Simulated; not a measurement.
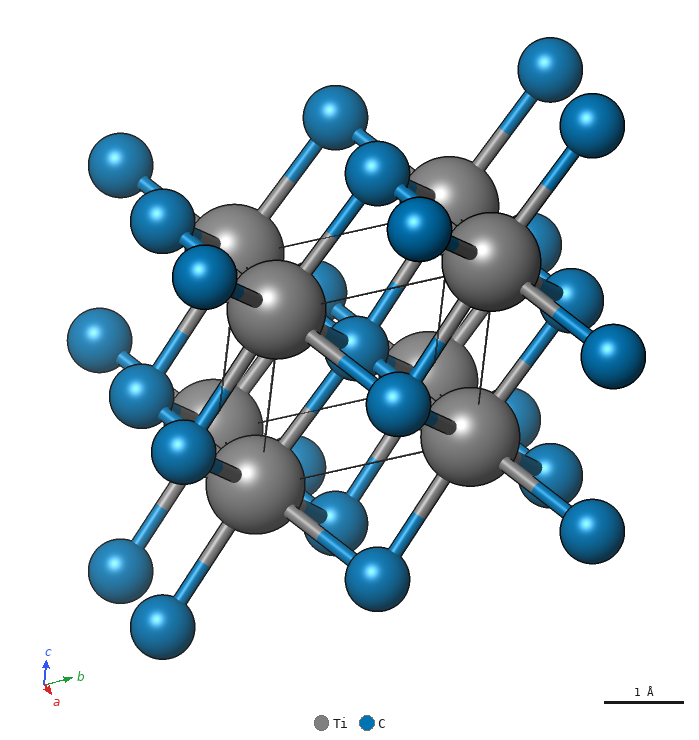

The crystal in a ball-and-stick representation, seen slightly off an axis. Atoms at the boundary of the simulation cell (the box) are drawn once for each face, edge or corner they touch. Some atoms of the next cells are drawn as well.

Input
```yaml
crystal:
  lattice:
    - [0.0, 2.164, 2.164]
    - [2.164, 0.0, 2.164]
    - [2.164, 2.164, 0.0]
  atoms:
    - { symbol: Ti, position: [-0.0173290203, -0.0173290203, 0.0173290203] }
    - { symbol: C, position: [0.5, 0.5, 0.5] }
basis:
  ecutwfc: 420
kpoints:
  mp_grid: { grid: [18, 18, 18] }
hamiltonian:
  xc: pbe
scf:
  occupations: { method: gaussian, width: 0.15 }
output:
  forces: true
  stress: true
  eigenvalues: true
  write_density: true
  write_potential: true
  elf: true
  volumetric_format: npy
```
Run as:
```sh
dft run input.yaml --threads 1 --pin off --max-ram 2560MiB --backend cpu --events-out ev --progress --plain --runs-dir out
```

All computed values are from the program, DFT PBE, scalar-relativistic, plane waves, PAW. Settings: 420 eV cutoff, Brillouin-zone sampling on an 18×18×18 mesh, Gaussian smearing of 0.15 eV, no spin polarisation.

Classify it as metallic or gapped, with the value.

No gap: in this calculation bands cross the Fermi level.

Give the pressure and its sign.

The computed pressure is 1.5 GPa (compressed: it would expand). The stress isn't hydrostatic: its largest component is 2.6 GPa in size.

The model was built from a structure as deposited in the Crystallography Open Database. The cell was then strained or its atoms displaced on purpose. It was run through an electronic-structure code as a DFT input.

At this level of theory the run's own cell isn't at rest (forces up to 0.7 eV/Å), so its distances can differ from those at equilibrium, the more so the softer the solid.

Cost: the PBE single point behind this (2 atoms in its input) took 11 s (wall time) on one thread of Arm Neoverse V2, with a peak memory of 0.42 GiB. The host was shared, so the time is rough. The program was a development build.
